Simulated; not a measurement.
```yaml
crystal:
  lattice:
    - [3.63236, 0.00000, 0.00000]
    - [0.00000, 4.23525, 0.00000]
    - [0.00000, 0.00000, 3.80393]
  atoms:
    - { symbol: Ti, position: [0.00000, 0.50000, 0.00000] }
    - { symbol: Ti, position: [0.50000, 0.00000, 0.00000] }
    - { symbol: Si, position: [0.00000, 0.00000, 0.50000] }
    - { symbol: Si, position: [0.50000, 0.50000, 0.50000] }
```

Space group Cmmm; a cell that goes back to a database of computed crystals (as listed there, or changed since), not necessarily the ambient phase; computed pressure about −2 GPa in this cell.

These are results of Kohn-Sham DFT of a periodic cell, HSE06 form with a typed share of exact exchange, built-in PAW, not measurements.

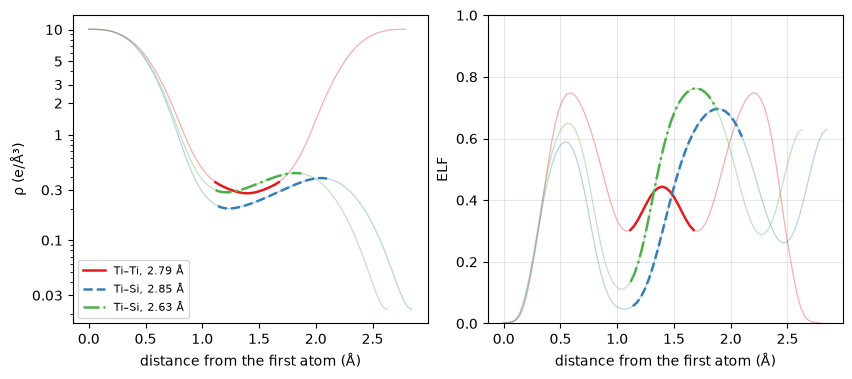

TiSi. Valence charge density (pseudo) and electron localisation function along straight lines between neighbouring atoms. Thin, pale parts lie inside the atomic spheres.

In a PAW calculation such maps are meaningful between the atoms, not at the nuclei.

**What can be read from the curves?**

Ti–Ti (2.79 Å): ρ is about 0.28 e/Å³ halfway; the ELF is about 0.45 at the midpoint.
Ti–Si (2.85 Å): ρ at the midpoint is about 0.22 e/Å³; the ELF peaks at about 0.70 in the valence shell of Si, 1.0 Å from its nucleus, and is about 0.35 at the midpoint.
Ti–Si (2.63 Å): ρ is about 0.3 e/Å³ halfway; the ELF peaks at about 0.75 in the valence shell of Si, 0.9 Å from its nucleus, and is about 0.40 at the midpoint.

Timing: the run behind this (2 atoms in its input) took 20 s of wall time on 2 threads of Intel Xeon at 2.7 GHz, with a peak memory of 0.73 GiB. Launch command: `dft run input.yaml --threads 2 --pin off --max-ram 5632MiB --backend cpu --events-out ev --progress --plain --runs-dir out`. The host was shared, and the program was a development build.
